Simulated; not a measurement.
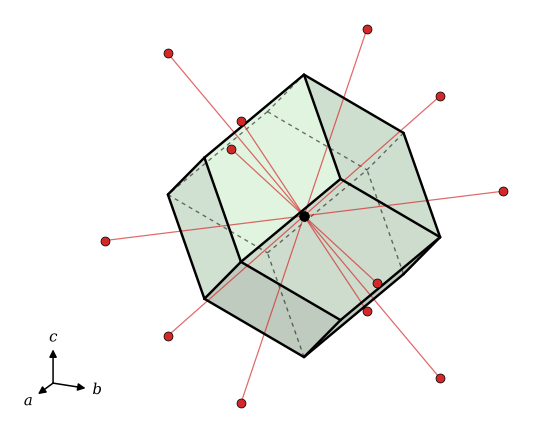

Crystal: ZnO, a calculation's input that goes back to an entry of the Crystallography Open Database (an earlier step may have relaxed or displaced it). The Wigner–Seitz cell of the crystal's lattice, with lines to the lattice points that define its faces. The drawing is computed from the coordinates (standard cell, symmetry found to 0.002 Å).

a = 4.629 Å, b = 4.629 Å, c = 4.629 Å, α = 90.00°, β = 90.00°, γ = 90.00°; space group F-43m, No. 216.

Which of Fedorov's five parallelohedra is it?

Answer. A rhombic dodecahedron: 12 faces (12 with 4 edges), 24 edges, 14 vertices. Its volume is that of the primitive cell, 24.8 Å³.

Which lattice vectors do the faces bisect?

Answer.
| example | length (Å) | faces | edges of each | area (Å²) |
| --- | --- | --- | --- | --- |
| 1/2 a + 1/2 b | 3.27 | 12 | 4 | 3.8 |

The PBEsol single point behind this (16 atoms in its input) took 1.9 s of wall time on 4 threads (processor not recorded). The program was a development build.
